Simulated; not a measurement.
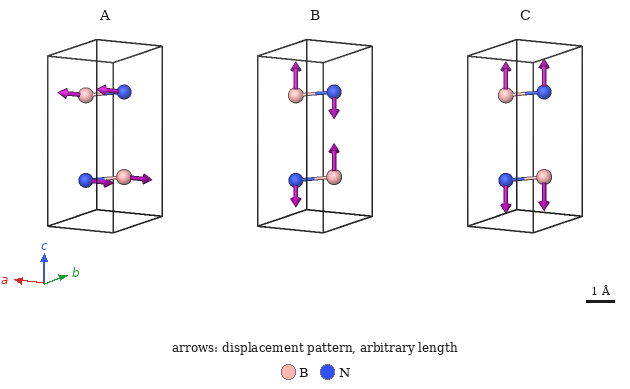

Modes of a crystal of BN, space group P6₃/mmc (No. 194), at the zone centre (one member of each degenerate set). The purple arrows give the relative displacements of the atoms. The picture is a ball-and-stick view of the cell of the calculation, seen from a free direction.

Computed with DFT LDA, scalar-relativistic, plane waves, PAW.

Frequencies are those without the non-analytic (LO–TO) term.

**Give the symmetry species and the selection rules of each.**

A is E₂g, Raman-active by symmetry (44 cm⁻¹). B is A₂u, infrared-active by symmetry (762 cm⁻¹). C is B₁g, silent by symmetry (neither infrared- nor Raman-active) (91 cm⁻¹). The crystal has a centre of inversion, so no mode is both.

Limits of the set-up: without a dispersion correction the spacing of layers or molecules that only dispersion holds together is unreliable.

Timing: the LDA phonon run behind this took 31 s of wall time on 2 threads of Intel Xeon at 2.5 GHz (Skylake/Cascade Lake), with a peak memory of 0.41 GiB. The host was shared, and the program was a development build.
